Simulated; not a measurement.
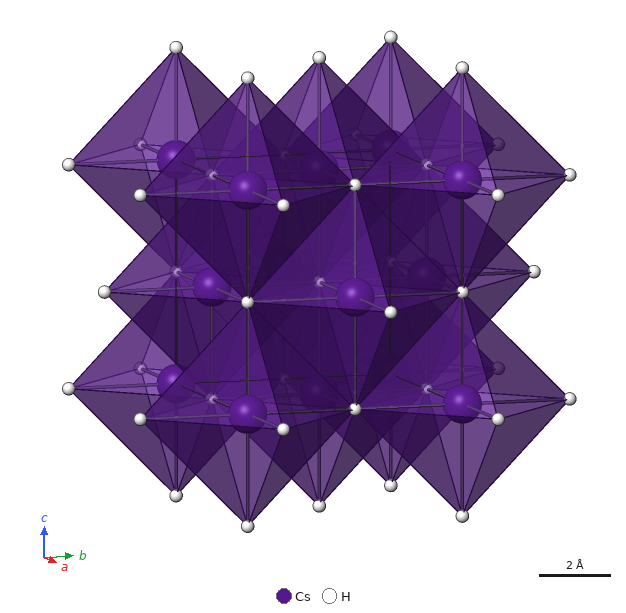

Structure drawing (polyhedral), viewed slightly off an axis. The box is the conventional unit cell; atoms on or close to its faces, edges and corners are drawn wherever they repeat. Some neighbours outside the box are added. Cell: a = 6.433 Å, b = 6.433 Å, c = 6.433 Å, α = 90.00°, β = 90.00°, γ = 90.00°.

Explain the picture.

The solid is CsH. It belongs to space group Fm-3m (No. 225) and has a face-centred cubic lattice. Its structure type: rock salt (NaCl type). Content of the cell: 4 Cs, 4 H (Z = 4). The polyhedra are CsH6 octahedra; they share corners and edges. Cs is linked to six H in an octahedral arrangement at about 3.2 Å. The neighbours of H are six Cs in an octahedral arrangement at about 3.2 Å. The bonds build a three-dimensional framework.

Its origin is a structure based on an entry of the Crystallography Open Database. It is drawn as it came out of a relaxation with DFT PBE, scalar-relativistic, plane waves, PAW.

Time and hardware: the PBE cell relaxation behind this (2 atoms in its input) took 1.8 s (wall time) on 2 threads of Arm Neoverse V2, with a peak memory of 0.31 GiB. The host was shared with other jobs. The program was a development build.
